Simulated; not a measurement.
# Single-point calculation, with input and output: TaN (part 1 of 2)

TaN (slab, 18 atoms in the cell), computed with DFT r2SCAN, scalar-relativistic, plane waves, PAW, no spin polarisation.

The structure derives from an entry of the Crystallography Open Database. It belongs to a series of runs on one base structure; here: (1 0 0) slab cut from the bulk. Figures and captions count atoms from 1; the log counts them from 0 in places.

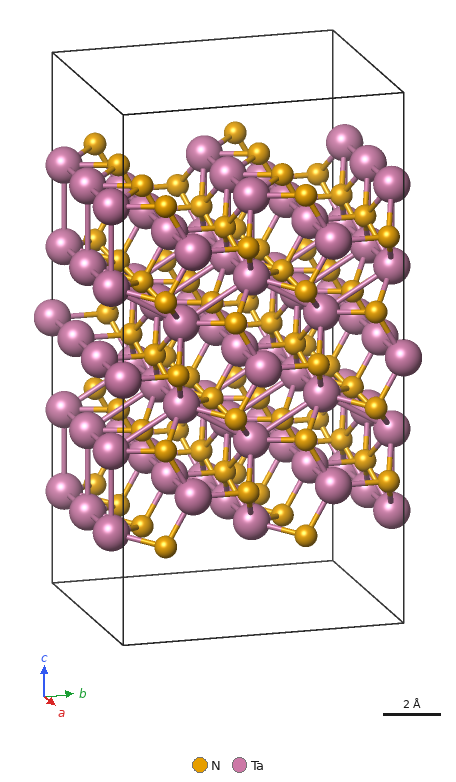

*The input geometry (ball-and-stick view of the 3 × 2 repeat of the cell, with the vacuum cut short, seen slightly off an axis). An atom can appear more than once, as a periodic image.*

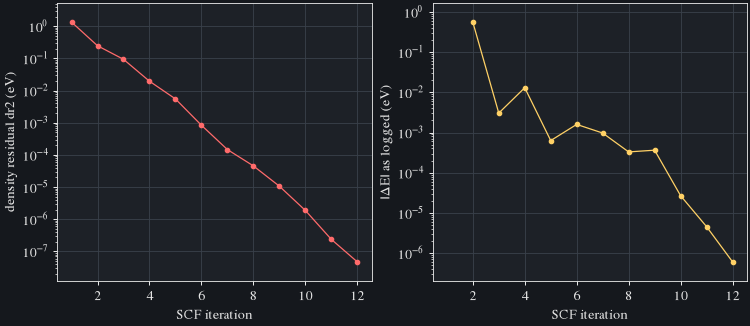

*Convergence of the self-consistent field: density residual dr2 and size of the energy change against the SCF iteration.*

The residual falls at every step.

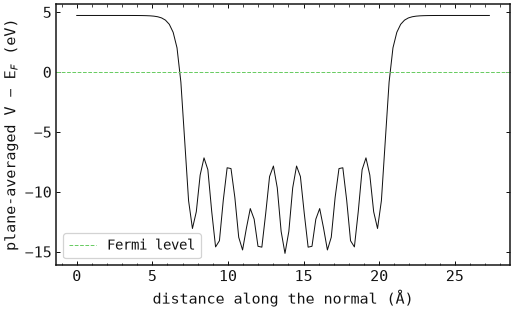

*Plane average of the electrostatic potential energy of an electron across the cell, from the Fermi level.*

The vacuum level lies 4.72 eV above the Fermi level.

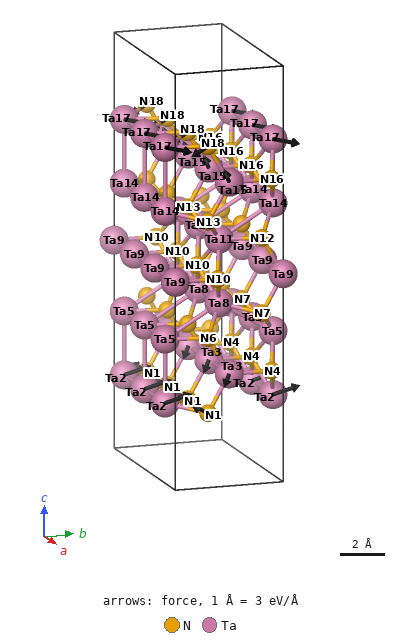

*Forces on the atoms as black arrows (ball-and-stick view of the 3 × 1 repeat of the cell, with the vacuum cut short, seen slightly off an axis; atoms are numbered from 1 in the order of the input); the smallest are left out.*

The largest act on Ta2, Ta17 (4.11 eV/Å); N1, N18 (2.77 eV/Å); Ta3, Ta15 (2.07 eV/Å). The geometry is not a stationary point of this energy.

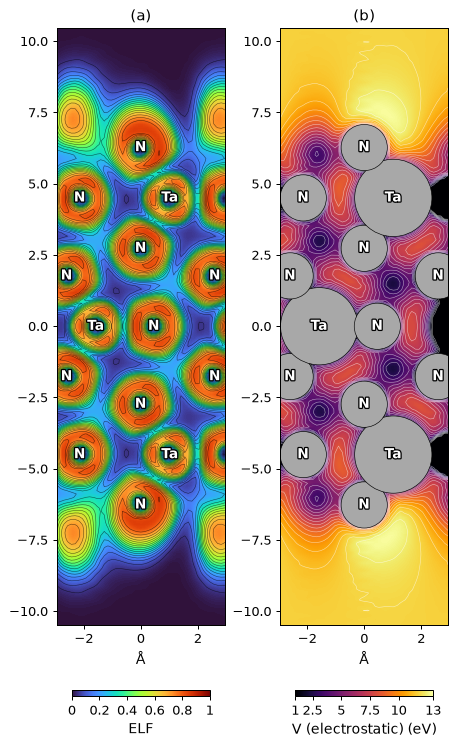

*(a) ELF; (b) electrostatic potential (local pseudopotential plus Hartree) felt by an electron on the (100) plane of the calculation cell, a cut from vacuum to vacuum. Grey discs, where drawn, cover atomic cores.*

Ta–N (2.04 Å): the ELF is about 0.30 at the midpoint (no shared pair; the contact is polar). The strong features right at Ta lie inside the PAW spheres (semicore, d or f shells) and say nothing about bonding. The fields are those of the smooth PAW valence density.

The input and output of the run follow.

The input
```yaml
crystal:
  lattice:
    - [2.9103592728, 0.0, 0.0]
    - [0.0, 5.1996298249, 0.0]
    - [0.0, 0.0, 27.5400437966]
  atoms:
    - { symbol: "N", position: [0.0, 0.3037968177, 0.2723307216] }
    - { symbol: Ta, position: [0.5, 0.0, 0.281989622] }
    - { symbol: Ta, position: [0.0, 0.5, 0.3364922165] }
    - { symbol: "N", position: [0.0, 0.8924063646, 0.3364922165] }
    - { symbol: Ta, position: [0.5, 0.0, 0.390994811] }
    - { symbol: "N", position: [0.0, 0.3037968177, 0.4006537114] }
    - { symbol: "N", position: [0.0, 0.8037968177, 0.4358385051] }
    - { symbol: Ta, position: [0.5, 0.5, 0.4454974055] }
    - { symbol: Ta, position: [0.0, 0.0, 0.5] }
    - { symbol: "N", position: [0.0, 0.3924063646, 0.5] }
    - { symbol: Ta, position: [0.5, 0.5, 0.5545025945] }
    - { symbol: "N", position: [0.0, 0.8037968177, 0.5641614949] }
    - { symbol: "N", position: [0.0, 0.3037968177, 0.5993462886] }
    - { symbol: Ta, position: [0.5, 0.0, 0.609005189] }
    - { symbol: Ta, position: [0.0, 0.5, 0.6635077835] }
    - { symbol: "N", position: [0.0, 0.8924063646, 0.6635077835] }
    - { symbol: Ta, position: [0.5, 0.0, 0.718010378] }
    - { symbol: "N", position: [0.0, 0.3037968177, 0.7276692784] }
basis:
  ecutwfc: 500
kpoints:
  mp_grid: { grid: [12, 7, 1] }
hamiltonian:
  xc: r2scan
scf:
  occupations: { method: gaussian, width: 0.1 }
output:
  forces: true
  stress: true
  eigenvalues: true
  write_density: true
  write_potential: true
  elf: true
  volumetric_format: npy
efield:
  axis: 3
  dipole_correction: true
  ramp_width: 0.04
```

Run as:
```bash
dft run input.yaml --threads 2 --pin off --max-ram 5120MiB --backend cpu --events-out ev --progress --plain --runs-dir out
```

What the program printed
```
Engine: dft, aarch64-unknown-linux-gnu
Pseudopotentials: kind: paw
Pseudopotential: N, paw, valence charge 5, recommended cutoff 500 eV (meta_gga), N.paw
Pseudopotential: Ta, paw, valence charge 13, recommended cutoff 500 eV (meta_gga), Ta.paw
Functional definition: r2SCAN
  parameter k0 = 0.174
  parameter k1 = 0.065
  parameter a1 = 4.9479
  exchange = r2scan_x(k0 = k0, k1 = k1, a1 = a1)
  correlation = r2scan_c
Crystal: 18 atoms, lattice volume = 416.758 Å³
Basis set: ecut = 500 eV, 10629 PW (Γ), exchange–correlation on 96×160×864 points (64 copies of the dense FFT grid, shifted against one another)
Bands: 99, of which v1, the nominal top of the filled ones, is band 81 counted from 1 (80 counted from 0)
Symmetry: 2 space group operations
k-points: 28 of 84 (time reversal used)
Non-local potential: N, projectors of the file, l = 0: 2, l = 1: 2, l = 2: 1
Non-local potential: Ta, projectors of the file, l = 0: 3, l = 1: 2, l = 2: 2, l = 3: 1
PAW form: soft (Blöchl's): semilocal exchange-correlation on the pseudo side does not see the compensation charge
PAW frozen core: N, regenerated for the run's functional (the file was generated under x = pbe(κ = 0.804, μ = 0.2195149727645171), c = pbe(β = 0.06672455060314922))
PAW frozen core: Ta, regenerated for the run's functional (the file was generated under x = pbe(κ = 0.804, μ = 0.2195149727645171), c = pbe(β = 0.06672455060314922))
PAW one-centre angular grid: N, 302 points (default); XC on 160 Gauss nodes
PAW one-centre angular grid: Ta, 590 points (default); XC on 160 Gauss nodes
Initial density: superposition of atomic densities (neutral atoms: chi_scale 0, normalization atom), corrected by the library's trained network
Initial wavefunctions: pseudopotential atomic-orbital guess
Functional: x = r2scan, c = r2scan; τ floored in thin density (d = 2e-4 eV/Å³)
```

Cost: the r2SCAN single point behind this (18 atoms in its input) took 4.2 min (wall time) on 2 threads of Arm Neoverse V1, with a peak memory of 2 GiB. The host was shared with other jobs. The program was a development build.
